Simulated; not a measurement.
System: AlGaAs2.

The calculation's input:

```
crystal:
  lattice:
    - [-4.0571817198, -4.6848299161, -6.623908143]
    - [-2.0285908599, 5.8560373952, -6.623908143]
    - [6.0857725796, -1.171207479, -6.623908143]
  atoms:
    - { symbol: Al, position: [0.8574082699, 0.4288368414, 0.7145511271] }
    - { symbol: Al, position: [0.7145511271, 0.8574082699, 0.4288368414] }
    - { symbol: Al, position: [0.5716939842, 0.2859796985, 0.1431225557] }
    - { symbol: Al, position: [0.4288368414, 0.7145511271, 0.8574082699] }
    - { symbol: Al, position: [0.2859796985, 0.1431225557, 0.5716939842] }
    - { symbol: Al, position: [0.1431225557, 0.5716939842, 0.2859796985] }
    - { symbol: Al, position: [0.0002654128, 0.0002654128, 0.0002654128] }
    - { symbol: Ga, position: [0.3569766914, 0.9284052629, 0.2141195486] }
    - { symbol: Ga, position: [0.2141195486, 0.3569766914, 0.9284052629] }
    - { symbol: Ga, position: [0.0712624057, 0.78554812, 0.6426909771] }
    - { symbol: Ga, position: [0.9284052629, 0.2141195486, 0.3569766914] }
    - { symbol: Ga, position: [0.78554812, 0.6426909771, 0.0712624057] }
    - { symbol: Ga, position: [0.6426909771, 0.0712624057, 0.78554812] }
    - { symbol: Ga, position: [0.4998338343, 0.4998338343, 0.4998338343] }
    - { symbol: As, position: [0.7325042281, 0.3039327996, 0.5896470853] }
    - { symbol: As, position: [0.5896470853, 0.7325042281, 0.3039327996] }
    - { symbol: As, position: [0.4467899424, 0.1610756567, 0.0182185138] }
    - { symbol: As, position: [0.3039327996, 0.5896470853, 0.7325042281] }
    - { symbol: As, position: [0.1610756567, 0.0182185138, 0.4467899424] }
    - { symbol: As, position: [0.0182185138, 0.4467899424, 0.1610756567] }
    - { symbol: As, position: [0.875361371, 0.875361371, 0.875361371] }
    - { symbol: As, position: [0.2316812391, 0.8031098105, 0.0888240962] }
    - { symbol: As, position: [0.0888240962, 0.2316812391, 0.8031098105] }
    - { symbol: As, position: [0.9459669533, 0.6602526676, 0.5173955248] }
    - { symbol: As, position: [0.8031098105, 0.0888240962, 0.2316812391] }
    - { symbol: As, position: [0.6602526676, 0.5173955248, 0.9459669533] }
    - { symbol: As, position: [0.5173955248, 0.9459669533, 0.6602526676] }
    - { symbol: As, position: [0.3745383819, 0.3745383819, 0.3745383819] }
basis:
  ecutwfc: 420
  xc_grid: 2
kpoints:
  mp_grid: { grid: [2, 2, 2], shift: [0.5, 0.5, 0.5] }
hamiltonian:
  xc: pbe
scf:
  occupations: { method: gaussian, width: 0.01 }
output:
  forces: true
  stress: true
  eigenvalues: true
  write_density: true
  write_potential: true
  elf: true
  volumetric_format: npy
```

Command:

```sh
dft run input.yaml --threads 4 --pin off --max-ram 10240MiB --backend cpu --events-out ev --progress --plain --runs-dir out
```

Space group R3m; a structure from a database of computed crystals, not necessarily the ambient phase.

These are results of DFT PBE, scalar-relativistic, plane waves, PAW, not measurements.

**What can the converged valence pseudo-density and electron localisation function tell about the bonding?**

Al–As (2.48 Å): the density is about 0.47 e/Å³ at the midpoint; the ELF peaks at about 0.95 between the atoms (a covalent bond).
Ga–As (2.49 Å): ρ at the midpoint is about 0.46 e/Å³; the ELF peaks at about 0.80 between the atoms: a covalent bond.

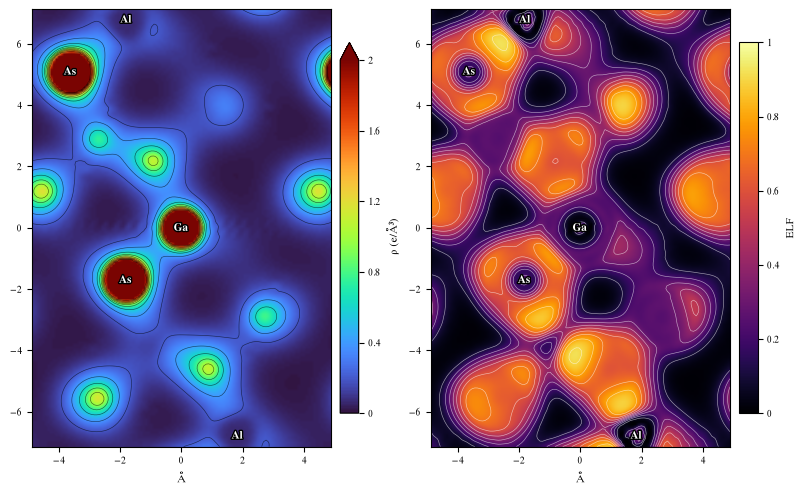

Computed valence pseudo-density and electron localisation function on the (11̄0) plane of the calculation cell, in this order. Atoms just off the plane (Al, 0.8 Å away, Ga, 0.8 Å away and As, 0.8 Å away) can leave unmarked features too.

In a PAW calculation such maps are meaningful between the atoms, not at the nuclei.

A run of the PBE single point behind this (28 atoms in its input) took 16 s of wall time on 4 threads of Arm Neoverse V2, with a peak memory of 1.5 GiB. The host was shared, so the time is rough. The program was a development build.
